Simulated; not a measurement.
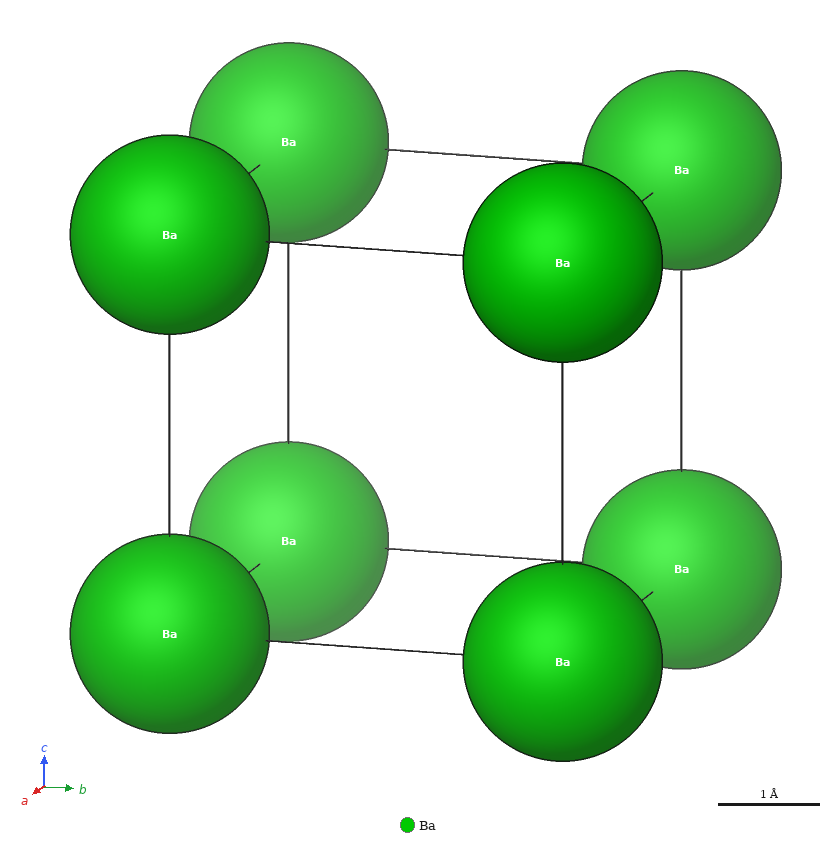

Spheres-only representation of a periodic structure, projected slightly off an axis. The conventional unit cell is drawn as a box.

Cell parameters: a = 4.07 Å, b = 4.07 Å, c = 4.07 Å, α = 90.00°, β = 90.00°, γ = 90.00°.

Q: How many atoms does the box hold, once sharing is allowed for?

A: 1 (barium), counting shared atoms by their share.

Q: Identify the space group.

A: Pm-3m (No. 221), with Ba on 1a.

Q: Structure type?

A: Simple cubic (α-Po type).

The initial geometry was a structure listed in the Materials Project. The cell was then strained or its atoms displaced on purpose. An electronic-structure calculation with the program was run on it.

The PBE single point behind this took 3.8 s of wall time on one thread (processor not recorded). The program was a development build.
